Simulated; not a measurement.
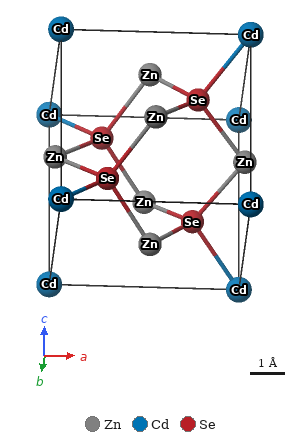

Normal modes of solid Zn3CdSe4, space group P-43m (No. 215), at the zone centre. Style: ball-and-stick. Shown: the cell of the calculation, from a free direction.

All numbers below come from DFT PBEsol, scalar-relativistic, plane waves, PAW. Set-up: plane-wave cutoff 420 eV; k-point mesh 6 × 6 × 6; occupations gaussian; smearing width 0.05 eV; no spin polarisation.

Frequencies are those without the non-analytic (LO–TO) term.

### List the optical modes.

The calculation's cell holds 8 atoms, so there are 21 optical modes, in 8 levels. The optical modes span 4T₂ + 2T₁ + E + A₁. No level is unstable.

```tsv
level	symmetry	frequency (cm⁻¹)	activity
1	T₂	53	infrared- and Raman-active
2	T₁	67	silent
3	T₂	180	infrared- and Raman-active
4	E	185	Raman-active
5	A₁	191	Raman-active
6	T₂	198	infrared- and Raman-active
7	T₁	200	silent
8	T₂	210	infrared- and Raman-active
```

The modes drawn as arrows (one member of each degenerate set), 6 of the levels:

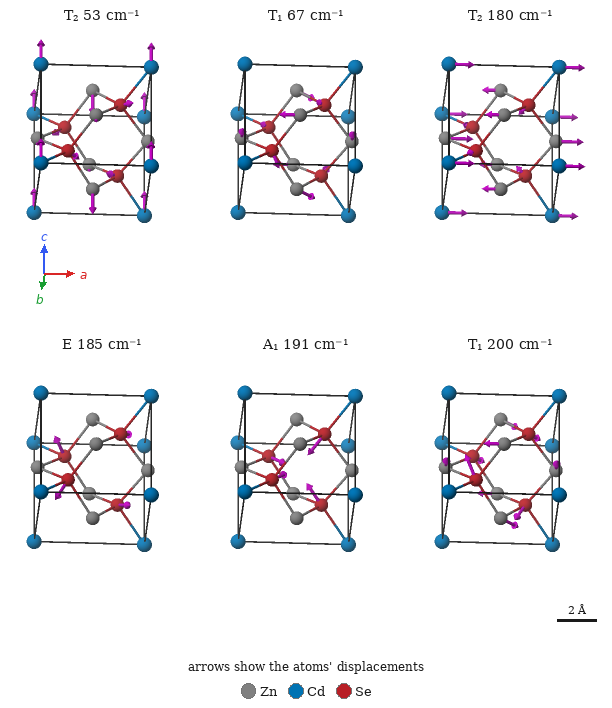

Run time: the PBEsol phonon run behind this took 3.5 min on 2 threads of Arm Neoverse V2, with a peak memory of 1.3 GiB. Command: `dft run input.yaml --threads 2 --pin off --max-ram 5120MiB --backend cpu --events-out ev --progress --plain --runs-dir out`. The host was shared, so the time is rough. The program was a development build.
